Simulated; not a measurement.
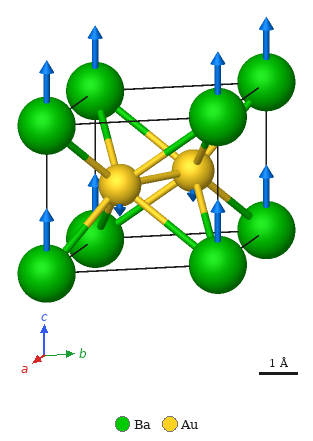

One vibrational mode of crystalline BaAu2 at the zone centre. The blue arrows are the displacements of the atoms (eigenvector over the root of the mass), of arbitrary overall length and sign. A ball-and-stick model of the cell of the calculation, seen slightly off an axis.

Theory: DFT LDA, scalar-relativistic, plane waves, PAW.

The input:
```yaml
crystal:
  lattice:
    - [4.7288611323, 0.0, 0.0]
    - [-2.3644305662, 4.0953138715, 0.0]
    - [0.0, 0.0, 4.0478727512]
  atoms:
    - { symbol: Ba, position: [0.0, 0.0, 0.0] }
    - { symbol: Au, position: [0.3333333333, 0.6666666667, 0.5] }
    - { symbol: Au, position: [0.6666666667, 0.3333333333, 0.5] }
basis:
  ecutwfc: 420
kpoints:
  mp_grid: { grid: [12, 12, 10] }
hamiltonian:
  xc: lda
scf:
  occupations: { method: fermi_dirac, width: 0.15 }
output:
  eigenvalues: true
phonons:
  method: dfpt
  eigenvectors: true
```

Run as
```bash
dft run input.yaml --threads 1 --pin off --max-ram 3072MiB --backend cpu --events-out ev --progress --plain --runs-dir out
```

The frequencies depend somewhat on the k-mesh and the smearing.

Q: Describe the mode and give its frequency.

A: This is the A₂u mode at 11.2 meV, optical level 3 of 4, counted from below, infrared-active by symmetry. The Ba sublattice moves against the Au sublattice, along c; the kinetic energy is shared as Ba 74 %, Au 26 %. The crystal is a metal, so free carriers screen the infrared response.

Run time: a run of the LDA phonon calculation behind this needed 3.9 min (wall time) on one thread of Arm Neoverse V2, with a peak memory of 1.7 GiB. The host was shared with other jobs. The program was a development build.
